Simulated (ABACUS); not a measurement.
# Geometry relaxation of Fe (part 2 of 2)

Continued. System: Fe (Im-3m, 1 atom in the cell). Method: Kohn-Sham DFT of a periodic cell, TPSS, SG15 ONCV 1.2 PBE, spin-polarised (ABACUS 3.10.1); cutoff 1414.99 eV, 8×8×8 k-mesh, fermi-dirac of 0.05 eV, collinear spins. The structure derives from an entry of the Crystallography Open Database.

Geometry of the input (Å; fractional positions):
```
-1.4430  1.4430  1.4430
1.4430  -1.4430  1.4430
1.4430  1.4430  -1.4430
Fe 0.0000  0.0000  0.0000
```

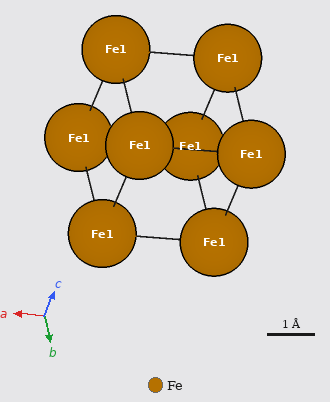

Figure 1. The geometry at step 4 of the log (spheres-only view of the cell of the calculation, seen at an oblique angle; atoms are numbered from 1 in the order of the input).

Output, continued:
```
----------------------------------------------------------
     Energy           Rydberg                 eV
----------------------------------------------------------
 E_KohnSham     -236.6012147771      -3219.1246746906
 E_Harris       -236.4466946657      -3217.0223207200
 E_Fermi        1.3903235741         18.9163226718
----------------------------------------------------------

 PW ALGORITHM --------------- ION=   1  ELEC=   5--------------------------------
          total magnetism (Bohr mag/cell) = 2.40776824114
       absolute magnetism (Bohr mag/cell) = 2.57705688746
                        nelec for spin up = 9.20388412057
                      nelec for spin down = 6.79611587943

 Density error is 0.000106116638018
                          Error Threshold = 2.23872010073e-06
----------------------------------------------------------
     Energy           Rydberg                 eV
----------------------------------------------------------
 E_KohnSham     -236.6031945690      -3219.1516111405
 E_Harris       -236.6156376392      -3219.3209077962
 E_Fermi        1.3957671502         18.9903863241
----------------------------------------------------------

 PW ALGORITHM --------------- ION=   1  ELEC=   6--------------------------------
          total magnetism (Bohr mag/cell) = 2.41959042518
       absolute magnetism (Bohr mag/cell) = 2.58895586074
                        nelec for spin up = 9.20979521259
                      nelec for spin down = 6.79020478741

 Density error is 3.04922021306e-05
                          Error Threshold = 6.63228987615e-07
----------------------------------------------------------
     Energy           Rydberg                 eV
----------------------------------------------------------
 E_KohnSham     -236.6033160030      -3219.1532633358
 E_Harris       -236.6132877523      -3219.2889359447
 E_Fermi        1.3965090658         19.0004806031
----------------------------------------------------------

 PW ALGORITHM --------------- ION=   1  ELEC=   7--------------------------------
          total magnetism (Bohr mag/cell) = 2.42426337648
       absolute magnetism (Bohr mag/cell) = 2.59523610457
                        nelec for spin up = 9.21213168824
                      nelec for spin down = 6.78786831176

 Density error is 1.04869942127e-05
                          Error Threshold = 1.90576263316e-07
----------------------------------------------------------
     Energy           Rydberg                 eV
----------------------------------------------------------
 E_KohnSham     -236.6033182413      -3219.1532937891
 E_Harris       -236.5657305058      -3218.6418864119
 E_Fermi        1.3953934340         18.9853016546
----------------------------------------------------------

 PW ALGORITHM --------------- ION=   1  ELEC=   8--------------------------------
          total magnetism (Bohr mag/cell) = 2.42491148235
       absolute magnetism (Bohr mag/cell) = 2.59642089838
                        nelec for spin up = 9.21245574118
                      nelec for spin down = 6.78754425882

 Density error is 1.53080476849e-07
                          Error Threshold = 6.55437138296e-08
----------------------------------------------------------
     Energy           Rydberg                 eV
----------------------------------------------------------
 E_KohnSham     -236.6033203691      -3219.1533227395
 E_Harris       -236.5992798880      -3219.0983491730
 E_Fermi        1.3961005030         18.9949218217
----------------------------------------------------------

 PW ALGORITHM --------------- ION=   1  ELEC=   9--------------------------------
          total magnetism (Bohr mag/cell) = 2.42504051845
       absolute magnetism (Bohr mag/cell) = 2.59632448278
                        nelec for spin up = 9.21252025922
                      nelec for spin down = 6.78747974078

 Density error is 1.42143975436e-08
                          Error Threshold = 9.56752980306e-10
----------------------------------------------------------
     Energy           Rydberg                 eV
----------------------------------------------------------
 E_KohnSham     -236.6033205607      -3219.1533253463
 E_Harris       -236.6031542620      -3219.1510627359
 E_Fermi        1.3961497115         18.9955913376
----------------------------------------------------------

 PW ALGORITHM --------------- ION=   1  ELEC=  10--------------------------------
          total magnetism (Bohr mag/cell) = 2.42510988004
       absolute magnetism (Bohr mag/cell) = 2.59642236427
                        nelec for spin up = 9.21255494002
                      nelec for spin down = 6.78744505998

 Density error is 1.14232731955e-08
                          Error Threshold = 8.88399846475e-11
----------------------------------------------------------
     Energy           Rydberg                 eV
----------------------------------------------------------
 E_KohnSham     -236.6033206493      -3219.1533265520
 E_Harris       -236.6024422739      -3219.1413756407
 E_Fermi        1.3961381690         18.9954342935
----------------------------------------------------------

 PW ALGORITHM --------------- ION=   1  ELEC=  11--------------------------------
          total magnetism (Bohr mag/cell) = 2.42517498399
       absolute magnetism (Bohr mag/cell) = 2.59650639921
                        nelec for spin up = 9.21258749199
                      nelec for spin down = 6.78741250801

 Density error is 3.15772518801e-09
                          Error Threshold = 7.13954574716e-11
----------------------------------------------------------
     Energy           Rydberg                 eV
----------------------------------------------------------
 E_KohnSham     -236.6033206508      -3219.1533265720
 E_KS(sigma->0) -236.6030867647      -3219.1501443877
 E_Harris       -236.6027245380      -3219.1452160411
 E_band         -15.2088271006       -206.9267084650
 E_one_elec     -92.8252633041       -1262.9524992855
 E_Hartree      55.3069372597        752.4894856608
 E_xc           -25.0317411527       -340.5743105380
 E_Ewald        -174.0527856815      -2368.1096380406
 E_entropy(-TS) -0.0004677723        -0.0063643687
 E_descf        0.0000000000         0.0000000000
 E_exx          0.0000000000         0.0000000000
 E_Fermi        1.3961381506         18.9954340440
----------------------------------------------------------

 charge density convergence is achieved
 final etot is -3219.1533266 eV
 EFERMI = 18.995434044 eV

 STATE ENERGY(eV) AND OCCUPATIONS    NSPIN == 2
SPIN UP :
 1/8 kpoint (Cartesian) = 0.0000 0.0000 0.0000 (1409 pws)
       1       -69.4011     0.00195312
       2       -35.4057     0.00195312
       3       -35.4057     0.00195312
       4       -35.4057     0.00195312
       5        10.6066     0.00195312
       6        16.5052     0.00195312
       7        16.5052     0.00195312
       8        16.5052     0.00195312
       9        17.7285     0.00195312
      10        17.7285     0.00195312
      11        43.6760        0.00000
      12        43.6760        0.00000
      13        43.6760        0.00000
      14        48.8632        0.00000

 2/8 kpoint (Cartesian) = 0.044131 -0.044131 0.0000 (1393 pws)
       1       -69.3892      0.0234375
       2       -35.4668      0.0234375
       3       -35.4261      0.0234375
       4       -35.4056      0.0234375
       5        11.2371      0.0234375
       6        16.3362      0.0234375
       7        16.4772      0.0234375
       8        16.8467      0.0234375
       9        17.5898      0.0234375
      10        17.7438      0.0234375
      11        40.4101        0.00000
      12        42.6566        0.00000
      13        43.3443        0.00000
      14        47.1884        0.00000

 3/8 kpoint (Cartesian) = 0.088261 -0.088261 0.0000 (1374 pws)
       1       -69.3605      0.0234375
       2       -35.6131      0.0234375
       3       -35.4753      0.0234375
       4       -35.4055      0.0234375
       5        12.8315      0.0234375
       6        15.9437      0.0234375
       7        16.3955      0.0234375
       8        17.5671      0.0234375
       9        17.7358      0.0234375
      10        17.7978      0.0234375
      11        34.7829        0.00000
      12        40.0611        0.00000
      13        42.8194        0.00000
      14        43.2641        0.00000

 4/8 kpoint (Cartesian) = 0.13239 -0.13239 0.0000 (1364 pws)
       1       -69.3316      0.0234375
       2       -35.7575      0.0234375
       3       -35.5241      0.0234375
       4       -35.4053      0.0234375
       5        13.8811      0.0234375
       6        15.5710      0.0234375
       7        17.4884      0.0234375
       8        17.8775      0.0234375
       9        17.9241      0.0234375
      10        18.7430      0.0232881
      11        29.3482        0.00000
      12        37.9686        0.00000
      13        40.3975        0.00000
      14        42.4827        0.00000

 5/8 kpoint (Cartesian) = 0.17652 0.17652 0.35304 (1352 pws)
       1       -69.3196      0.0117188
       2       -35.8168      0.0117188
       3       -35.5443      0.0117188
       4       -35.4053      0.0117188
       5        13.9281      0.0117188
       6        15.4218      0.0117188
       7        17.7982      0.0117187
       8        17.9186      0.0117187
       9        19.2065    0.000169376
      10        19.5246    2.96927e-07
      11        26.3613    1.23058e-66
      12        37.2050        0.00000
      13        39.3081        0.00000
      14        42.3740        0.00000

 6/8 kpoint (Cartesian) = 0.088261 -0.044131 -0.044131 (1386 pws)
       1       -69.3689      0.0468750
       2       -35.5673      0.0468750
       3       -35.4494      0.0468750
       4       -35.4202      0.0468750
       5        12.3847      0.0468750
       6        16.1545      0.0468750
       7        16.1928      0.0468750
       8        17.4474      0.0468750
       9        17.5634      0.0468750
      10        17.8457      0.0468750
      11        37.4311        0.00000
      12        38.6714        0.00000
      13        43.1620        0.00000
      14        44.1968        0.00000

[... levels at 10 further k points ...]

------------------------------------------------------------------------------------------
 TOTAL-FORCE (eV/Angstrom)
------------------------------------------------------------------------------------------
                       Fe1         0.0000000000         0.0000000000         0.0000000000
------------------------------------------------------------------------------------------

----------------------------------------------------------------
 TOTAL-STRESS (KBAR)
----------------------------------------------------------------
        -0.2564847066         0.0000000000        -0.0000000000
         0.0000000000        -0.2564847066         0.0000000000
        -0.0000000000        -0.0000000000        -0.2564847066
----------------------------------------------------------------
 TOTAL-PRESSURE: -0.256485 KBAR

 --------------------------------------------
 !FINAL_ETOT_IS -3219.1533265719995143 eV
 --------------------------------------------
```

File opt.log:
```
      Step          Energy          fmax
FIRE:    0    -3219.137319        0.542595
FIRE:    1    -3219.144814        0.387951
FIRE:    2    -3219.152474        0.135375
FIRE:    3    -3219.137924        0.224428
FIRE:    4    -3219.138271        0.200926
FIRE:    5    -3219.138823        0.158052
FIRE:    6    -3219.139369        0.104190
FIRE:    7    -3219.153172        0.063276
FIRE:    8    -3219.153327        0.001819
```

Standard output:
```
ABACUS v3.10.1

               Atomic-orbital Based Ab-initio Computation at UStc

 dft_functional readin is: MGGA_X_TPSS+MGGA_C_TPSS
 dft_functional in pseudopot file is: PBE
 Please make sure this is what you need

%%%%%%%%%%%%%%%%%%%%%%%%%%%%%%%%%%%%%%%%%%%%%%%%%%%%%%%%%%%%%%%%%%%%%%%%%%%%%%%%%%%%%%%%%%%%%%%%%%%%%%%%%
 Warning: the number of valence electrons in pseudopotential > 8 for Fe: [Ar] 3d6 4s2
 Pseudopotentials with additional electrons can yield (more) accurate outcomes, but may be less efficient.
 If you're confident that your chosen pseudopotential is appropriate, you can safely ignore this warning.
%%%%%%%%%%%%%%%%%%%%%%%%%%%%%%%%%%%%%%%%%%%%%%%%%%%%%%%%%%%%%%%%%%%%%%%%%%%%%%%%%%%%%%%%%%%%%%%%%%%%%%%%%

 UNIFORM GRID DIM        : 32 * 32 * 32
 UNIFORM GRID DIM(BIG)   : 32 * 32 * 32
func,idMGGA_X_TPSS 202
func,idMGGA_C_TPSS 231
 ---------------------------------------------------------
 Self-consistent calculations for electrons
 ---------------------------------------------------------
 SPIN    KPOINTS         PROCESSORS  THREADS
 2       58              4           4
 ---------------------------------------------------------
 Use plane wave basis
 ---------------------------------------------------------
 ELEMENT NATOM       XC
 Fe      1
 ---------------------------------------------------------
 Initial plane wave basis and FFT box
 ---------------------------------------------------------
 -------------------------------------------
 SELF-CONSISTENT :
 -------------------------------------------
 START CHARGE      : atomic
 ITER      TMAG       AMAG        ETOT/eV          EDIFF/eV         DRHO         DKIN
 DA1      2.43e+00   2.45e+00  -3.21816503e+03   0.00000000e+00   8.0328e-02   1.5263e+00
 DA2      2.35e+00   2.50e+00  -3.21884279e+03  -6.77759898e-01   8.4056e-03   1.0278e+00
 DA3      2.39e+00   2.54e+00  -3.21898619e+03  -1.43399041e-01   1.0282e-03   7.5261e-01
 DA4      2.39e+00   2.55e+00  -3.21912467e+03  -1.38488060e-01   3.5820e-04   2.8404e-01
 DA5      2.41e+00   2.58e+00  -3.21915161e+03  -2.69364499e-02   1.0612e-04   4.0129e-02
 DA6      2.42e+00   2.59e+00  -3.21915326e+03  -1.65219531e-03   3.0492e-05   5.1104e-03
 DA7      2.42e+00   2.60e+00  -3.21915329e+03  -3.04532885e-05   1.0487e-05   7.4036e-03
 DA8      2.42e+00   2.60e+00  -3.21915332e+03  -2.89504382e-05   1.5308e-07   3.5445e-03
 DA9      2.43e+00   2.60e+00  -3.21915333e+03  -2.60681087e-06   1.4214e-08   2.4454e-03
 DA10     2.43e+00   2.60e+00  -3.21915333e+03  -1.20567274e-06   1.1423e-08   2.8595e-04
 DA11     2.43e+00   2.60e+00  -3.21915333e+03  -1.99860578e-08   3.1577e-09   3.0812e-04
----------------------------------------------------------------
 TOTAL-STRESS (KBAR)
----------------------------------------------------------------
        -0.2564847066         0.0000000000        -0.0000000000
         0.0000000000        -0.2564847066         0.0000000000
        -0.0000000000        -0.0000000000        -0.2564847066
----------------------------------------------------------------
 TOTAL-PRESSURE: -0.256485 KBAR
```

Trajectory as extended XYZ (Å, eV, eV/Å), 9 frames, from step=0 to step=8:
```
1
Lattice="-1.4430 1.4430 1.4430 1.4430 -1.4430 1.4430 1.4430 1.4430 -1.4430" Properties=species:S:1:pos:R:3:forces:R:3 step=0 energy=-3219.13732 pressure_GPa=-7.23
Fe    0.0000    0.0000    0.0000    0.0000   0.0000   0.0000
1
Lattice="-1.4352 1.4352 1.4352 1.4352 -1.4352 1.4352 1.4352 1.4352 -1.4352" Properties=species:S:1:pos:R:3:forces:R:3 step=1 energy=-3219.14481 pressure_GPa=-5.26
Fe    0.0000    0.0000    0.0000    0.0000   0.0000   0.0000
1
Lattice="-1.4219 1.4219 1.4219 1.4219 -1.4219 1.4219 1.4219 1.4219 -1.4219" Properties=species:S:1:pos:R:3:forces:R:3 step=2 energy=-3219.15247 pressure_GPa=-1.89
Fe    0.0000    0.0000    0.0000    0.0000   0.0000   0.0000
1
Lattice="-1.4068 1.4068 1.4068 1.4068 -1.4068 1.4068 1.4068 1.4068 -1.4068" Properties=species:S:1:pos:R:3:forces:R:3 step=3 energy=-3219.13792 pressure_GPa=3.23
Fe    0.0000    0.0000    0.0000    0.0000   0.0000   0.0000
1
Lattice="-1.4076 1.4076 1.4076 1.4076 -1.4076 1.4076 1.4076 1.4076 -1.4076" Properties=species:S:1:pos:R:3:forces:R:3 step=4 energy=-3219.13827 pressure_GPa=2.89
Fe    0.0000    0.0000    0.0000    0.0000   0.0000   0.0000
1
Lattice="-1.4091 1.4091 1.4091 1.4091 -1.4091 1.4091 1.4091 1.4091 -1.4091" Properties=species:S:1:pos:R:3:forces:R:3 step=5 energy=-3219.13882 pressure_GPa=2.26
Fe    0.0000    0.0000    0.0000    0.0000   0.0000   0.0000
1
Lattice="-1.4112 1.4112 1.4112 1.4112 -1.4112 1.4112 1.4112 1.4112 -1.4112" Properties=species:S:1:pos:R:3:forces:R:3 step=6 energy=-3219.13937 pressure_GPa=1.49
Fe    0.0000    0.0000    0.0000    0.0000   0.0000   0.0000
1
Lattice="-1.4136 1.4136 1.4136 1.4136 -1.4136 1.4136 1.4136 1.4136 -1.4136" Properties=species:S:1:pos:R:3:forces:R:3 step=7 energy=-3219.15317 pressure_GPa=0.90
Fe    0.0000    0.0000    0.0000    0.0000   0.0000   0.0000
1
Lattice="-1.4163 1.4163 1.4163 1.4163 -1.4163 1.4163 1.4163 1.4163 -1.4163" Properties=species:S:1:pos:R:3:forces:R:3 step=8 energy=-3219.15333 pressure_GPa=-0.03
Fe    0.0000    0.0000    0.0000    0.0000   0.0000   0.0000
```

Summary:

```json
{"quantity": "outcome", "value": "converged"}
{"quantity": "space group (tolerance 0.01 Å)", "value": "Im-3m (229)"}
{"quantity": "electrons treated", "value": "16"}
{"quantity": "free energy", "value": "−3219.1533 eV"}
{"quantity": "Fermi energy", "value": "18.995 eV"}
{"quantity": "gap on the k-point mesh", "value": "none (metallic)"}
{"quantity": "net moment of the cell", "value": "2.43 μB"}
{"quantity": "integrated absolute moment", "value": "2.60 μB"}
{"quantity": "pressure", "value": "−0.03 GPa"}
{"quantity": "final volume", "value": "11.36 Å³"}
{"quantity": "largest force (length of the vector) at the end", "value": "under 0.001 eV/Å"}
{"quantity": "final cell", "value": "a = 2.453 Å, b = 2.453 Å, c = 2.453 Å, α = 109.47°, β = 109.47°, γ = 109.47°"}
{"quantity": "hardware", "value": "4 threads of Intel Xeon (Sapphire Rapids), 16 GiB of memory available, shared host"}
```
